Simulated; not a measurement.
Input

```
crystal:
  lattice:
    - [3.3992882054, 0.0, 0.0]
    - [-1.6996441027, 2.9438699407, 0.0]
    - [0.0, 0.0, 5.551613]
  atoms:
    - { symbol: In, position: [-0.008405, -0.003009, 0.995534] }
    - { symbol: Ga, position: [0.666117, 0.315753, 0.491208] }
    - { symbol: "N", position: [0.01377, 0.011188, 0.599576] }
    - { symbol: "N", position: [0.670983, 0.339961, 0.14601] }
hamiltonian:
  xc: pbe
  pseudopotentials: { kind: paw }
kpoints:
  mp_grid: { grid: [9, 9, 5] }
scf:
  occupations: { method: fermi_dirac, width: 0.05 }
output:
  forces: true
  stress: true
  eigenvalues: true
  write_density: true
  write_potential: true
  elf: true
  volumetric_format: npy
```

Run with:

```sh
dft run input.yaml --threads 2 --pin off --max-ram 5120MiB --backend cpu --events-out ev --progress --plain --runs-dir out
```

Below, planes, directions and counts refer to the conventional cell (a = 3.40 Å, b = 3.40 Å, c = 5.55 Å, α = 90.00°, β = 90.00°, γ = 120.00°).

Space group P1; a structure from a database of computed crystals, not necessarily the ambient phase; changed on purpose from its base cell (atoms moved at random by about 0.05 A); not relaxed (largest force 0.6 eV/Å).

Method: Kohn-Sham DFT of a periodic cell, PBE, built-in PAW.

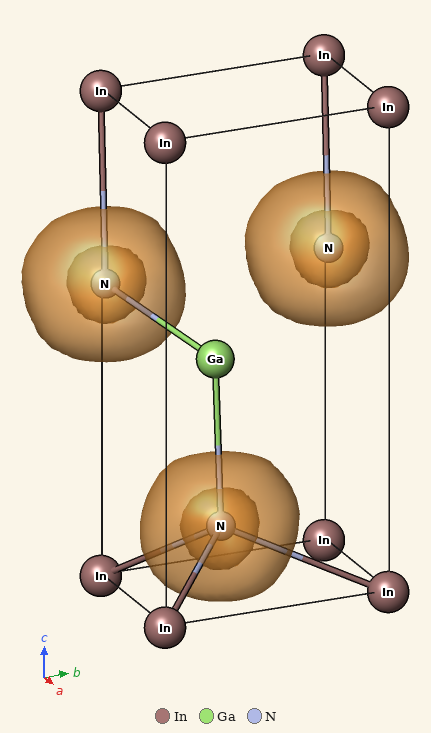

InGaN₂. Isosurface of the ELF at 0.7 (orange), seen slightly off an axis. Only the valence region is drawn (cores and ρ < 0.01 e/Å³ removed). Sticks mark near contacts.

Core electrons are frozen (PAW), and the valence fields are smoothed inside the atomic spheres.

Q: Where are the electrons localised?

A: The ELF exceeds this value in two regions wrapped around N (the valence shell of each), counted in one cell of 4 atoms. Regions shared between cells count once. Along the contacts the grid gives the following. Ga–N (1.92 Å): the ELF peaks at about 0.85 in the valence shell of N, 0.6 Å from its nucleus, and is about 0.50 at the midpoint. In–N (2.11 Å): the ELF peaks at about 0.85 in the valence shell of N, 0.7 Å from its nucleus, and is about 0.25 at the midpoint: no localised pair shows between them.

The PBE single point behind this (4 atoms in its input) took 9.4 s of wall time on 2 threads of AMD EPYC 7B13 (Zen 3), with a peak memory of 0.6 GiB. The host was shared with other jobs. The program was a development build.
